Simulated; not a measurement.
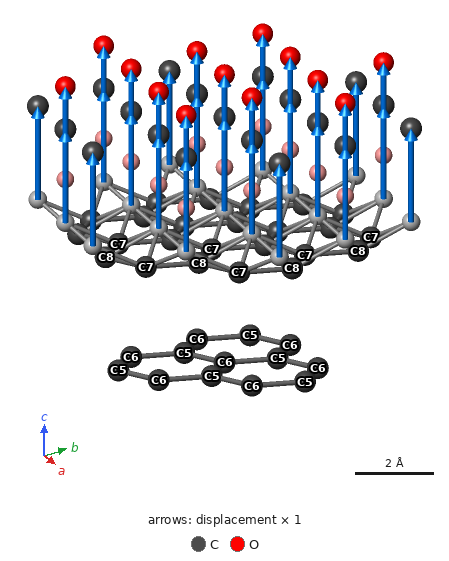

A constrained relaxation of a slab of composition C$_{9}$O (cut from the P6_3/mmc phase). The starting structure is drawn faded, the final one solid; blue arrows show the displacements, at their true length.

Style: ball-and-stick. Shown: the atoms within 5.0 Å of the atom that moves most (axes of the 2 × 3 repeat of the cell, outlined in the plane, without the vacuum), slightly off an axis.

Case: CO put at a hollow C-C site. The slab is the (0 0 1) face of C with CO on it. 4 atoms are held fixed.

Method: DFT PBE+D3(BJ), scalar-relativistic, plane waves, PAW. (plane-wave cutoff 420 eV; k-point mesh 12 × 12 × 1; occupations gaussian; smearing width 0.1 eV; no spin polarisation; dipole correction; atoms relaxed in a fixed cell; force threshold 0.03 eV/Å; at most 70 steps)

**What did the optimiser do to the structure, and how much energy did it gain?**

Over 16 accepted moves (17 points after the start) the energy falls by 11.795 eV per cell of the calculation. Largest force component: 8.7 eV/Å at the start, 0.0042 eV/Å at the end. The line search rejected the trial step at point 15 of the run, counted from 0. The forces were under the threshold at step 14 (counted from 0), but the run went on from there. The largest moves, 2.48 Å, are those of C and O atoms. Largest moves by element: C 2.48 Å, O 2.46 Å. The cell stays as it was. Some distances before and after: C–C 1.577 → 3.454 Å, C–O 1.150 → 1.134 Å. Near contacts open, among them: C–C (1.58 → 3.45 Å). The run may lie on a higher electronic state than the lowest, so the end point isn't shown to be the ground-state structure.

Limits of the set-up: the periodic images lie only 2.5 Å apart, so the values are limited by the cell's size.

Run time: the PBE+D3(BJ) relaxation behind this (10 atoms in its input) needed 91 s (wall time) on 2 threads of AMD EPYC 7R43 (Zen 3), with a peak memory of 0.5 GiB. Command: `dft run input.yaml --threads 2 --pin off --max-ram 5120MiB --backend cpu --events-out ev --progress --plain --runs-dir out`. The host was shared, and the program was a development build.
